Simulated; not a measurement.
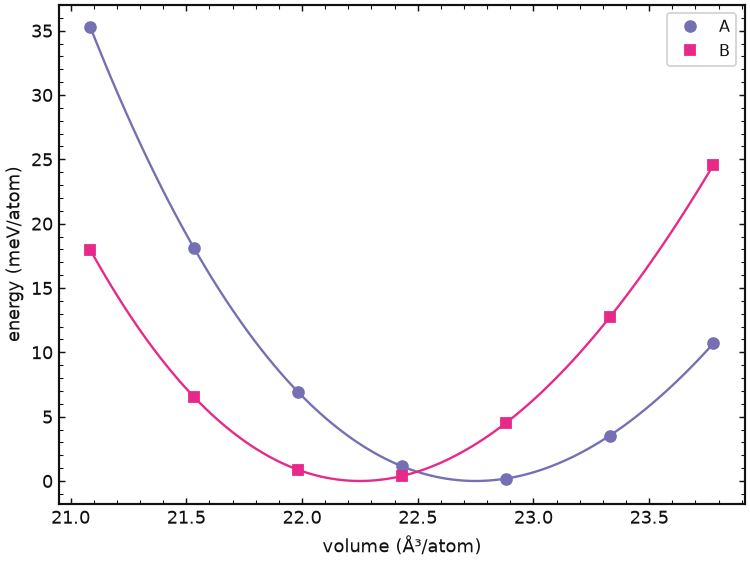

The figure compares two calculations of the energy against volume, each curve from its own zero. The first is for SnS₂, space group P-3m1 (No. 164).

The cell holds 3 atoms.

Calculation: plane-wave DFT, no spin polarisation; energies at scaled volumes of the given cell, shape and fractions fixed, counted from the fit's minimum, third-order Birch-Murnaghan fit. Level: PBEsol.

- k mesh: 8×8×5
- occupations: Fermi–Dirac
- smearing width: 0.05 eV
- potentials: built-in PAW
- wave cutoff: 420 eV
- density cutoff: 1680 eV

In the second, the level changes from PBEsol to LDA.

**Which of A and B is the second calculation, and what did the change do?**

B. The equilibrium volume falls from 22.75 to 22.25 Å³/atom (−2.2 %) and the bulk modulus rises from 80.3 to 85.2 GPa (+6.1 %).

For both, limits of the calculation: the atomic fractions, and in a volume scan the shape, are frozen while scaling, which makes layered, chain and framework solids too stiff.

V0 and the bulk modulus come from third-order Birch–Murnaghan fits.

Wall-clock times with 3 atoms in the input: LDA single point (7 runs), 1.6 to 1.8 s each; PBEsol single point (7 runs), 2.6 to 3.7 s each; LDA equation of state, 12 s; PBEsol equation of state, 21 s. They ran on one thread of Intel Xeon at 2.3 GHz. This isn't a like-for-like benchmark. The hosts were shared, so the times are rough. The program was a development build.
